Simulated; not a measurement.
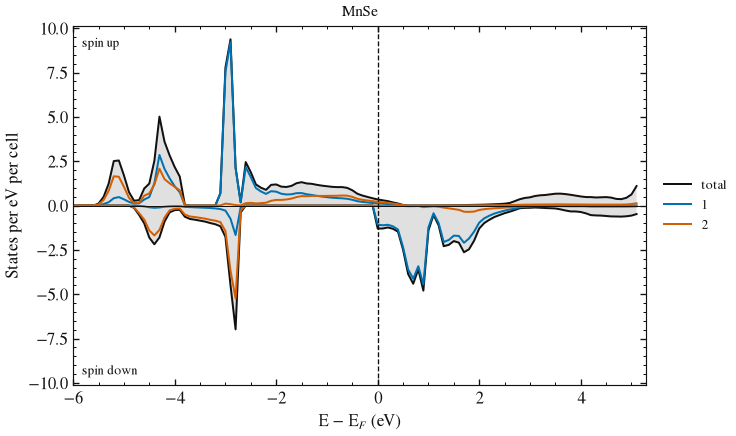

Density of states. Energies are counted from the Fermi level. The partial curves are projected on Löwdin-orthogonalised atomic shells. Spin-down states are drawn negative.

Structure: zincblende MnSe, space group F-43m (No. 216), 2 atoms in the primitive cell; cubic a = 5.820 Å.

Method: LDA, built-in PAW, collinear spin, ferromagnetic start, no spin-orbit coupling, 8×8×8 k mesh in the self-consistent step, 420 eV cutoff, Fermi-Dirac smearing of 0.05 eV.

### Assign each number in the legend. The candidates: Mn d, Se p.

1 is Mn d; 2 is Se p.

### Metal or insulator, and how many states lie at the Fermi level?

It is a metal. The density of states is about 1.3 per eV and cell at the Fermi level (mean within 0.1 eV) and changes fast nearby: within 0.3 eV it runs from 0.41 to 1.6 per eV and cell.

The density of states comes from the program's own step for it, whose mesh and broadening can differ from those of the self-consistent step. The run ends ferromagnetic, with 4.79 μB a cell. A cell with one magnetic atom can't hold antiferromagnetic order, which such compounds often take. Semilocal functionals often make such compounds metallic where correlation or magnetic order opens a gap, which also shifts bond lengths. Spin-orbit coupling is left out, which matters for Se. The PAW data sets were made with another functional. The cell is at −3 GPa in this functional.

Timing: the run behind this (2 atoms in its input) took 8 s of wall time on 2 threads of Arm Neoverse V2, with a peak memory of 0.36 GiB. Command: `dft run input.yaml --threads 2 --pin off --max-ram 5632MiB --backend cpu --events-out ev --progress --plain --runs-dir out`. The host was shared, and the program was a development build.
